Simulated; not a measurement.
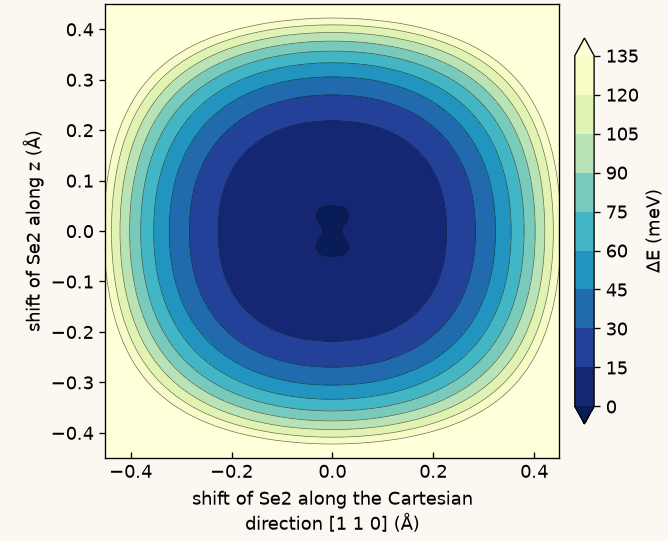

Energy landscape of SnSe (Fm-3m, No. 225; 2 atoms in the cell). Atom Se2 is moved over a plane while all other atoms and the cell stay fixed (its periodic images move with it) (x, y and z along the cube axes). First axis: shift of Se2 along the Cartesian direction [1 1 0]. Second axis: shift of Se2 along z. The scan uses a 5 × 5 grid; 9 points were computed and 16 follow by symmetry. Points are written as (first, second). Energies: meV per cell, counted from the lowest grid point. Method: DFT PBE+D3(BJ), scalar-relativistic, plane waves, PAW. Settings: cutoff 420 eV, k-mesh 10×10×10, gaussian smearing 0.05 eV, no spin polarisation.

Drawn: filled contours, one colour for all values above the top of the scale. Between grid points the surface is interpolated. 

What does the map say about the system?

Answer. The lowest grid point is at (0.000 Å, 0.000 Å). No other kind of well shows on this grid. The highest grid point, (−0.450 Å, −0.450 Å), lies 351 meV above the lowest.
